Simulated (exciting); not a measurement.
## Energy of Ba along an even scaling of the cell

System: Ba (Im-3m, 1 atom in the cell).
Method: Kohn-Sham DFT of a periodic cell, PBEsol, all-electron LAPW+lo, shipped species files, no spin polarisation (exciting sodium).

The 7 runs differ only in the geometry, by an even scaling of the cell at fixed fractional positions. The structure derives from an entry of the Crystallography Open Database.

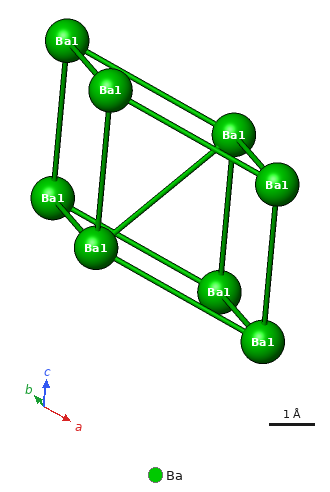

Figure 1. The structure of run 4 (ball-and-stick view of the cell of the calculation, seen slightly off an axis; atoms are numbered from 1 in the order of the input). An atom can appear more than once, as a periodic image.

### Input of run 4
```
<input>
  <title>Ba</title>
  <structure speciespath="./" tshift="false">
    <crystal scale="1">
      <basevect>-4.736598531374 4.736598531374 4.736598531374</basevect>
      <basevect>4.736598531374 -4.736598531374 4.736598531374</basevect>
      <basevect>4.736598531374 4.736598531374 -4.736598531374</basevect>
    </crystal>
    <species speciesfile="Ba.xml" rmt="2.3">
      <atom coord="0.000000000000 0.000000000000 0.000000000000"/>
    </species>
  </structure>
  <groundstate do="fromscratch" ngridk="8 8 8" rgkmax="9" gmaxvr="14" lmaxapw="10" lmaxmat="10" lmaxvr="8" xctype="GGA_PBE_SOL" stype="Fermi Dirac" swidth="0.00183747" nempty="8" ValenceRelativity="iora*" epsengy="1e-05" epspot="1e-05" maxscl="60" tforce="true" outputlevel="normal"/>
</input>
```

Command:
```bash
OMP_NUM_THREADS=1 exciting_smp
```

Lattice vectors (Å) and fractional positions of run 4:
```
  -2.506500    2.506500    2.506500
   2.506500   -2.506500    2.506500
   2.506500    2.506500   -2.506500
Ba  0.000000  0.000000  0.000000
```

Run 5 has the same physical settings and fractional positions; its lattice vectors (Å) are:
```
  -2.523100    2.523100    2.523100
   2.523100   -2.523100    2.523100
   2.523100    2.523100   -2.523100
```

### Results, with one run withheld

```csv
run,volume per atom (Å³),"free energy per atom, from the lowest run given (meV)"
1,59.209,0.00
2,60.469,3.19
3,61.729,6.18
4,62.989,9.95
5,64.249,?
6,65.508,24.33
7,66.768,32.40
```

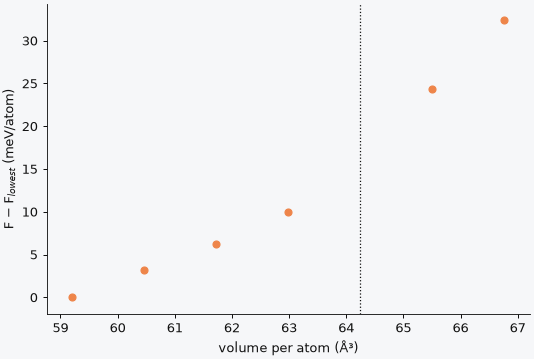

Figure 2. Free energy per atom of the runs given; the dotted line marks run 5.

Fit the runs given and predict run 5.

A cubic polynomial in V^(−2/3) (the Birch–Murnaghan form), fitted to the 6 runs given, misses them by at most 0.64 meV per atom. With x = V^(−2/3) − 0.06337 Å⁻², it reads F = 9.403 − 5650.6 x + 1.0068e+06 x² − 9.4366e+07 x³ (meV per atom). At run 5 it gives 16.41 meV per atom, and the run itself gives 17.42. The fit has no minimum inside this range.

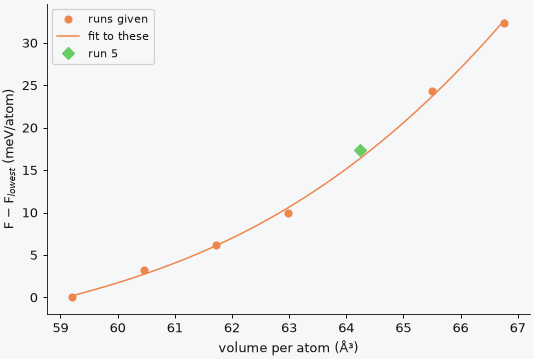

Figure 3. The fit and the withheld run.

### Some lines of the output (run 5)
```
[...]
 DOS at Fermi energy (states/Ha/cell)       :        25.94256387
 Absolute change in total energy   (target) :  0.770808E-05  ( 0.100000E-04)
 Total energy                               :     -8136.17154357
 Fermi energy                               :         0.17596041
 DOS at Fermi energy (states/Ha/cell)       :        25.94255001
 Absolute change in total energy   (target) :  0.129426E-04  ( 0.100000E-04)
 Total energy                               :     -8136.17154510
 DOS at Fermi energy (states/Ha/cell)       :        25.94255235
 Absolute change in total energy   (target) :  0.153125E-05  ( 0.100000E-04)
 Total energy                               :     -8136.17154453
 DOS at Fermi energy (states/Ha/cell)       :        25.94254615
 Absolute change in total energy   (target) :  0.570692E-06  ( 0.100000E-04)
 Total energy                               :     -8136.17154437
 DOS at Fermi energy (states/Ha/cell)       :        25.94254480
```

Wall times: PBEsol equation of state (6 runs), 63 to 78 s each; PBEsol single point, 73 s. They ran on one thread of Intel Xeon Platinum 8259CL (Skylake/Cascade Lake). The times give a sense of scale, and aren't a controlled comparison. The hosts were shared, so the times are rough.
